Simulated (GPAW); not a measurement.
# AlCo (Pm-3m) in GPAW: Fermi surface with BLYP

Aim: the Fermi surface of AlCo with BLYP.

All numbers are computed with GPAW 26.7.0; they aren't measurements. Logs are shortened: lines on timing, memory, paths and dates and some standing lists are left out, and cuts for length are marked. The log counts tension as positive stress, the text compression.

### 1 The structure

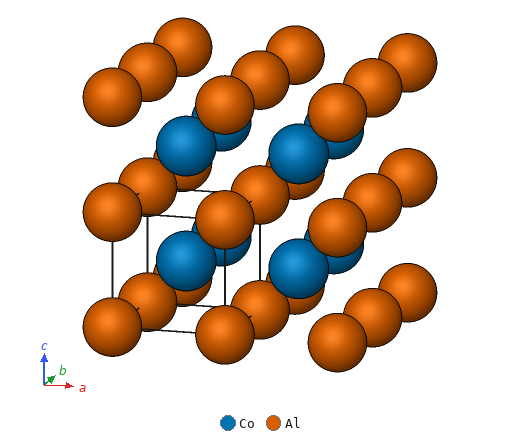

The structure, seen slightly off an axis (cobalt blue, aluminium orange).

The cell is a database's computed one.

### 2 Fermi surface, BLYP, collinear spin, ferromagnetic start

Input file run.py:

```python
import json
import numpy as np
from ase.dft.bandgap import bandgap
from ase.io import read, write
from ase.units import GPa
from gpaw import GPAW, PW, setup_paths

setup_paths.insert(0, '.')

atoms = read('POSCAR')
atoms.set_initial_magnetic_moments([2.0, 0.0])

calc = GPAW(mode=PW(480),
            xc='BLYP',
            kpts={'size': (9, 9, 9), 'gamma': True},
            occupations={'name': 'fermi-dirac', 'width': 0.05},
            nbands=15,
            convergence={'density': 1e-05, 'energy': 1e-05},
            eigensolver='davidson',
            maxiter=50,
            txt='gpaw.txt')
atoms.calc = calc
energy = atoms.get_potential_energy()
forces = atoms.get_forces()
stress = atoms.get_stress()
calc.write('gs.gpw')
write('result.traj', atoms)
print(f'Energy: {energy:.6f} eV')
print('Forces (eV/A):')
print(forces.round(4))
print('Stress (GPa):', (stress / GPa).round(3))
print('Moments:', calc.get_magnetic_moments().round(3))
print('Fermi level:', round(calc.get_fermi_level(), 4), 'eV')
print(f'Gap: {bandgap(calc)[0]:.4f} eV, direct: {bandgap(calc, direct=True)[0]:.4f} eV')

size = (14, 14, 14)
dense = calc.fixed_density(kpts={'size': size, 'gamma': True}, update_fermi_level=True,
                           convergence={'bands': 'CBM+2.0', 'eigenstates': 1e-7}, txt='dense.txt')
ef = dense.get_fermi_level()
index = np.round(dense.get_bz_k_points() * size).astype(int) % size
recip = 2 * np.pi * atoms.cell.reciprocal()
sheets = []
for s, e_kn in enumerate(dense.eigenvalues()):
    for n in range(e_kn.shape[1] - 2):
        if e_kn[:, n].min() < ef < e_kn[:, n].max():
            e = np.empty(size)
            e[tuple(index.T)] = e_kn[dense.get_bz_to_ibz_map(), n] - ef
            de = np.array([(np.roll(e, -1, c) - np.roll(e, 1, c)) * size[c] / 2 for c in range(3)])
            v = np.linalg.norm(np.einsum('vc,cxyz->vxyz', np.linalg.inv(recip), de), axis=0)
            w = np.exp(-(e / 0.1)**2) / (0.1 * np.pi**0.5)
            sheets.append({'spin': s, 'band': n, 'filled': (e < 0).mean(), 'dos': w.mean(), 'bottom': e.min(), 'top': e.max(),
                           'velocity': (w * v).sum() / w.sum() * 1.519267e5, 'slice': e[:, :, 0].round(3).tolist()})
            print(f'spin {s} band {n}: filled share {sheets[-1]["filled"]:.3f}, from {e.min():.3f} to {e.max():.3f} eV,',
                  f'{w.mean():.3f} states/eV, mean velocity {sheets[-1]["velocity"]:.3e} m/s')
print('Fermi level on the dense mesh:', round(ef, 4), 'eV,', len(sheets), 'sheets')
json.dump({'ef': ef, 'sheets': sheets}, open('fermi.json', 'w'))
```

Input file POSCAR:

```
AlCo
1.0
    2.8194032100      0.0000000000      0.0000000000
    0.0000000000      2.8194032100      0.0000000000
    0.0000000000      0.0000000000      2.8194032100
Co Al
1 1
Direct
    0.5000000000      0.5000000000      0.5000000000
    0.0000000000      0.0000000000      0.0000000000
```

Potentials or basis: PAW data sets generated in the run's folder for this functional, pw.

Launch:

```bash
$ gpaw-setup -f BLYP Al Co
$ OMP_NUM_THREADS=1 python run.py
```

gpaw.txt:

```text
__  _  _
 | _ |_)|_||  |
 |__||  | ||/\| - 26.7.0

Input parameters:
  mode=PW(ecut=480.0),
  convergence={'density': 1e-05, 'energy': 1e-05},
  eigensolver=Davidson(niter=2),
  kpts=MonkhorstPack(size=(9, 9, 9), gamma=True),
  maxiter=50,
  nbands=15,
  occupations=Occupations(name='fermi-dirac', width=0.05),
  xc=XC(name='BLYP')

Diagonalizing LCAO Hamiltonian
Converting LCAO to pw mode
   .------.
  /|      |
 * |  Co  |
 | .------.
 |/      /
 Al-----*

Atoms  # Å, Bohr magnetons
|   | symbol |        x |        y |        z |    initial magnetic moments |
|---|--------|----------|----------|----------|-----------------------------|
| 0 |     Co | 1.409702 | 1.409702 | 1.409702 | ( 0.0000,  0.0000,  2.0000) |
| 1 |     Al | 0.000000 | 0.000000 | 0.000000 | ( 0.0000,  0.0000,  0.0000) |

Unit cell  # Å
| periodic |        x |        y |        z |  lengths |    angles |
|----------|----------|----------|----------|----------|-----------|
|      yes | 2.819403 | 0.000000 | 0.000000 | 2.819403 | 90.000000 |
|      yes | 0.000000 | 2.819403 | 0.000000 | 2.819403 | 90.000000 |
|      yes | 0.000000 | 0.000000 | 2.819403 | 2.819403 | 90.000000 |

Number of symmetries: 48
Symmetry operations  # r_c * U_cc + t_c -> r_c
|    | kind |            matrix            |
|----|------|------------------------------|
|  0 |  E   |  1, 0, 0,  0, 1, 0,  0, 0, 1 |
|  1 |  σ   |  1, 0, 0,  0, 1, 0,  0, 0,-1 |
|  2 |  σ   |  1, 0, 0,  0, 0, 1,  0, 1, 0 |
|  3 |  C4  |  1, 0, 0,  0, 0, 1,  0,-1, 0 |
|  4 |  C4  |  1, 0, 0,  0, 0,-1,  0, 1, 0 |
|  5 |  σ   |  1, 0, 0,  0, 0,-1,  0,-1, 0 |
|  6 |  σ   |  1, 0, 0,  0,-1, 0,  0, 0, 1 |
|  7 |  C2  |  1, 0, 0,  0,-1, 0,  0, 0,-1 |
|  8 |  σ   |  0, 1, 0,  1, 0, 0,  0, 0, 1 |
|  9 |  C2  |  0, 1, 0,  1, 0, 0,  0, 0,-1 |
| 10 |  C3  |  0, 1, 0,  0, 0, 1,  1, 0, 0 |
| 11 |  S6  |  0, 1, 0,  0, 0, 1, -1, 0, 0 |
| 12 |  S6  |  0, 1, 0,  0, 0,-1,  1, 0, 0 |
| 13 |  C3  |  0, 1, 0,  0, 0,-1, -1, 0, 0 |
| 14 |  C4  |  0, 1, 0, -1, 0, 0,  0, 0, 1 |
| 15 |  S4  |  0, 1, 0, -1, 0, 0,  0, 0,-1 |
| 16 |  C3  |  0, 0, 1,  1, 0, 0,  0, 1, 0 |
| 17 |  S6  |  0, 0, 1,  1, 0, 0,  0,-1, 0 |
| 18 |  σ   |  0, 0, 1,  0, 1, 0,  1, 0, 0 |
| 19 |  C4  |  0, 0, 1,  0, 1, 0, -1, 0, 0 |
| 20 |  C2  |  0, 0, 1,  0,-1, 0,  1, 0, 0 |
| 21 |  S4  |  0, 0, 1,  0,-1, 0, -1, 0, 0 |
| 22 |  S6  |  0, 0, 1, -1, 0, 0,  0, 1, 0 |
| 23 |  C3  |  0, 0, 1, -1, 0, 0,  0,-1, 0 |
| 24 |  S6  |  0, 0,-1,  1, 0, 0,  0, 1, 0 |
| 25 |  C3  |  0, 0,-1,  1, 0, 0,  0,-1, 0 |
| 26 |  C4  |  0, 0,-1,  0, 1, 0,  1, 0, 0 |
| 27 |  σ   |  0, 0,-1,  0, 1, 0, -1, 0, 0 |
| 28 |  S4  |  0, 0,-1,  0,-1, 0,  1, 0, 0 |
| 29 |  C2  |  0, 0,-1,  0,-1, 0, -1, 0, 0 |
| 30 |  C3  |  0, 0,-1, -1, 0, 0,  0, 1, 0 |
| 31 |  S6  |  0, 0,-1, -1, 0, 0,  0,-1, 0 |
| 32 |  C4  |  0,-1, 0,  1, 0, 0,  0, 0, 1 |
| 33 |  S4  |  0,-1, 0,  1, 0, 0,  0, 0,-1 |
| 34 |  S6  |  0,-1, 0,  0, 0, 1,  1, 0, 0 |
| 35 |  C3  |  0,-1, 0,  0, 0, 1, -1, 0, 0 |
| 36 |  C3  |  0,-1, 0,  0, 0,-1,  1, 0, 0 |
| 37 |  S6  |  0,-1, 0,  0, 0,-1, -1, 0, 0 |
| 38 |  σ   |  0,-1, 0, -1, 0, 0,  0, 0, 1 |
| 39 |  C2  |  0,-1, 0, -1, 0, 0,  0, 0,-1 |
| 40 |  σ   | -1, 0, 0,  0, 1, 0,  0, 0, 1 |
[... 109 lines left out ...]
  niter=2

density mixing:
  MSR1-Mixer
  Pratt-step length: 0.05
  Maximum mixing coefficient: 0.75
  Old densities: 10
  SVD Regularization: 0.005
  Good broyden scale: 1.0
  Trust region scale: 1.0
  Backstep threshold: 4.0
  History deletion threshold: 6.0
  Fourier metric: weight=20.0, sigma=0.015

occupation numbers:
  Fermi-Dirac:
    width: 0.0500  # eV

poisson solver:
  ecut: 3840.0  # eV

xc functional:
  name: BLYP with 2 nearest neighbor stencil

convergence criteria:
- Maximum integral of absolute [dens]ity change: 1e-05 electrons / valence electron
- Maximum [total energy] change in last 3 cyles: 1e-05 eV / valence electron
- Maximum integral of absolute [eigenst]ate change: 4e-08 eV^2 / valence electron
maximum number of iterations: 50

SCF iterations
|iter     | |      energy | eigst |  dens |  magmom |
|---------|-|-------------|-------|-------|---------|
|iter:   1| |  -10.624041 | +0.57 |       |  +2.0072|
|iter:   2| |  -10.556758 | -0.76 | -0.71 |  +1.9377|
|iter:   3| |  -10.648297 | -2.08 | -0.77 |  +1.4381|
|iter:   4| |  -10.758230 | -1.98 | -0.95 |  +0.7787|
|iter:   5| |  -10.829648 | -2.49 | -1.29 |  +0.2698|
|iter:   6| |  -10.855139 | -2.99 | -1.56 |  +0.0660|
|iter:   7| |  -10.863739 | -3.37 | -1.82 |  +0.0299|
|iter:   8| |  -10.867953 | -3.55 | -2.17 |  +0.0236|
|iter:   9| |  -10.868327 | -4.35 | -2.79 |  +0.0039|
|iter:  10| |  -10.868363 | -5.22 | -3.25 |  +0.0021|
|iter:  11| |  -10.868368c| -5.89 | -3.77 |  +0.0002|
|iter:  12| |  -10.868368c| -6.59 | -4.37 |  +0.0001|
|iter:  13| |  -10.868368c| -7.36 | -5.01c|  -0.0000|
|iter:  14| |  -10.868368c| -7.98c| -5.42c|  -0.0000|

Converged in 14 steps
Energy contributions relative to reference atoms: (reference = -44519.417381)

Energy contributions:
  Kinetic:          24.931034
  Coulomb:         -18.738202
  Zero:              0.093589
  External:          0.000000
  Xc:              -17.152602
  Entropy:          -0.004373
  Spinorbit:         0.000000
  ----------------------------
  Free energy:     -10.870555
  Extrapolated:    -10.868368

dipole moment: (-4.834104, -4.834104, -4.834104)  # |e|*Ang

Total magnetic moment: (0.000000, 0.000000, -0.000008)

Local magnetic moments
|        x |        y |         z |
|----------|----------|-----------|
| 0.000000 | 0.000000 | -0.000010 |  # Co   0
| 0.000000 | 0.000000 |  0.000001 |  # Al   1

Fermi level: 11.099
Eigenvalues  # (at kpt = [0.000, 0.000, 0.000])
| band index |      eig [eV] | occ [0-1] |      eig [eV] | occ [0-1] |
|------------|---------------|-----------|---------------|-----------|
|          0 |        -0.206 |     1.000 |        -0.206 |     1.000 |
|          1 |         7.995 |     1.000 |         7.995 |     1.000 |
|          2 |         7.995 |     1.000 |         7.995 |     1.000 |
|          3 |        10.166 |     1.000 |        10.166 |     1.000 |
|          4 |        10.166 |     1.000 |        10.166 |     1.000 |
|          5 |        10.166 |     1.000 |        10.166 |     1.000 |
|          6 |        17.186 |     0.000 |        17.186 |     0.000 |
|          7 |        17.186 |     0.000 |        17.186 |     0.000 |
|          8 |        17.186 |     0.000 |        17.186 |     0.000 |
|          9 |        20.126 |     0.000 |        20.126 |     0.000 |
|         10 |        20.126 |     0.000 |        20.126 |     0.000 |
|         11 |        26.590 |     0.000 |        26.590 |     0.000 |
|         12 |        33.111 |     0.000 |        33.111 |     0.000 |
|         13 |        33.573 |     0.000 |        33.111 |     0.000 |
|         14 |        35.728 |     0.000 |        33.111 |     0.000 |

No gap
No difference between direct/indirect transitions

Forces  # eV/Ang
|       x |       y |       z |
|---------|---------|---------|
| 0.00000 | 0.00000 | 0.00000 |  # Co   0
| 0.00000 | 0.00000 | 0.00000 |  # Al   1

Stress tensor  # eV/Ang^3
|         x |         y |         z |
|-----------|-----------|-----------|
| -0.050328 |  0.000000 |  0.000000 |
|  0.000000 | -0.050328 |  0.000000 |
|  0.000000 |  0.000000 | -0.050328 |

# Writing to gs.gpw (mode='')
```

stdout:

```text
Energy: -10.868368 eV
Forces (eV/A):
[[0. 0. 0.]
 [0. 0. 0.]]
Stress (GPa): [-8.063 -8.063 -8.063  0.     0.     0.   ]
Moments: [-0.  0.]
Fermi level: 11.0991 eV
Gap: 0.0000 eV, direct: 0.0000 eV
spin 0 band 5: filled share 0.946, from -1.651 to 2.396 eV, 0.045 states/eV, mean velocity 7.064e+05 m/s
spin 0 band 6: filled share 0.047, from -0.256 to 6.076 eV, 0.272 states/eV, mean velocity 1.791e+05 m/s
spin 1 band 5: filled share 0.946, from -1.651 to 2.396 eV, 0.045 states/eV, mean velocity 7.064e+05 m/s
spin 1 band 6: filled share 0.047, from -0.256 to 6.076 eV, 0.272 states/eV, mean velocity 1.791e+05 m/s
Fermi level on the dense mesh: 11.1095 eV, 4 sheets
```

dense.txt:

```text
Diagonalizing LCAO Hamiltonian
Converting LCAO to pw mode
convergence criteria:
- Maximum integral of absolute [eigenst]ate change: 1e-07 eV^2 / valence electron
maximum number of iterations: 50

SCF iterations
|iter     | |      energy | eigst |  dens |  magmom |
|---------|-|-------------|-------|-------|---------|
|iter:   1| |             | +0.75 |       |  -0.0000|
|iter:   2| |             | -0.54 |       |  -0.0000|
|iter:   3| |             | -1.59 |       |  -0.0000|
|iter:   4| |             | -2.29 |       |  -0.0000|
|iter:   5| |             | -2.79 |       |  -0.0000|
|iter:   6| |             | -3.24 |       |  -0.0000|
|iter:   7| |             | -3.66 |       |  -0.0000|
|iter:   8| |             | -4.07 |       |  -0.0000|
|iter:   9| |             | -4.48 |       |  -0.0000|
|iter:  10| |             | -4.86 |       |  -0.0000|
|iter:  11| |             | -5.25 |       |  -0.0000|
|iter:  12| |             | -5.64 |       |  -0.0000|
|iter:  13| |             | -6.02 |       |  -0.0000|
|iter:  14| |             | -6.39 |       |  -0.0000|
|iter:  15| |             | -6.76 |       |  -0.0000|
|iter:  16| |             | -7.12c|       |  -0.0000|
SCF steps: 16
  __  _  _
 | _ |_)|_||  |
 |__||  | ||/\| - 26.7.0

Input parameters:
  mode=PW(ecut=480.0),
  convergence={'bands': 'CBM+2.0', 'eigenstates': 1e-07},
  eigensolver=Davidson(niter=2),
  gpts=array([15, 15, 15]),
  kpts=MonkhorstPack(size=(14, 14, 14), gamma=True),
  maxiter=50,
  nbands=15,
  occupations=Occupations(name='fermi-dirac', width=0.05),
  xc=XC(name='BLYP')
```

Run time: 53 s. Hardware: 1 thread of Arm Neoverse V1, shared host; peak memory 0.2 GiB.

Results:

| Item | Value |
| --- | --- |
| Free energy | -10.8706 eV |
| Pressure | 8.1 GPa |
| Band gap on the k mesh | none (metal or under the smearing width) |
| Net moment | 0.00 μB per cell |

Caveat: the cutoff is short for stress and forces, so pressures can be off by a GPa or more; the starting moments collapsed, and a magnetic state may lie lower.
